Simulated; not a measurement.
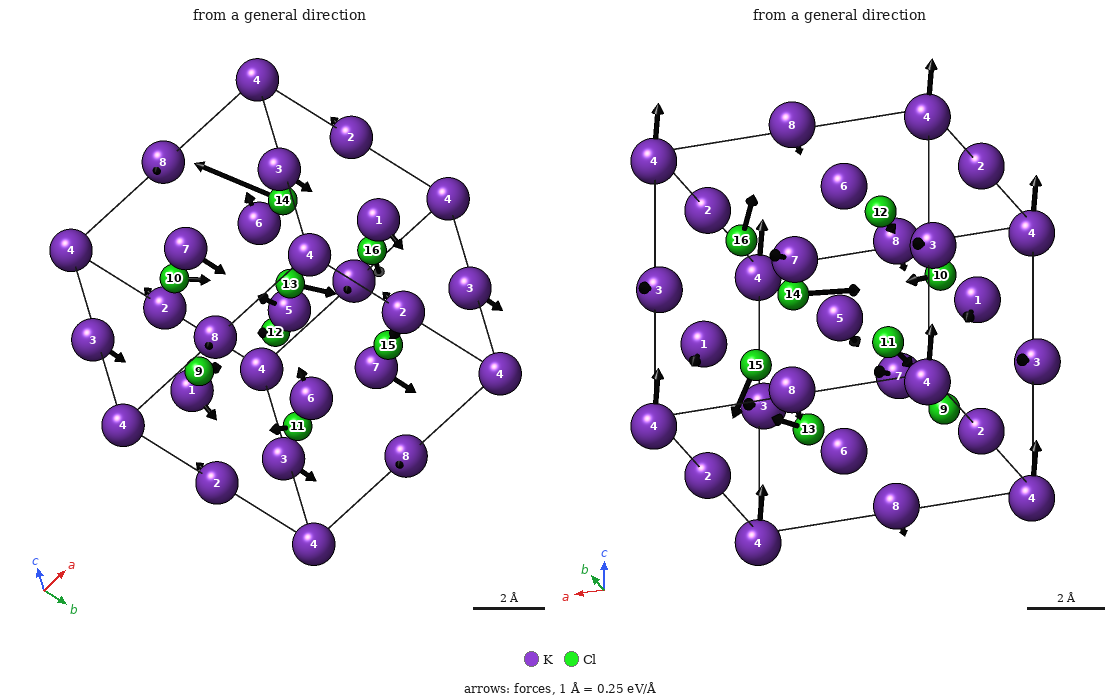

This spheres-only model is shown from two general directions. Atoms at the boundary of the simulation cell (the box) are drawn once for each face, edge or corner they touch. The arrows are the computed forces on the atoms.

System: KCl. Theory: DFT PBE, scalar-relativistic, plane waves, PAW. Numerical settings: E_cut = 420 eV, 4×4×4 k-points, Fermi-Dirac smearing of 0.02 eV, no spin polarisation.

Are the forces small enough to call this converged?

Answer. No. The atoms still feel forces of up to about 0.59 eV/Å, far above a usual threshold of 0.01 to 0.03 eV/Å.

Identify the atom with the maximum force.

Answer. Cl14, about 0.59 eV/Å.

The cell started as a structure listed in the Materials Project. Later steps of the study changed the cell or its atoms. The program was used for an electronic-structure calculation on it.

The PBE single point behind this (16 atoms in its input) took 49 s (wall time) on 4 threads of Arm Neoverse V1. The host was shared with other jobs. The program was a development build.
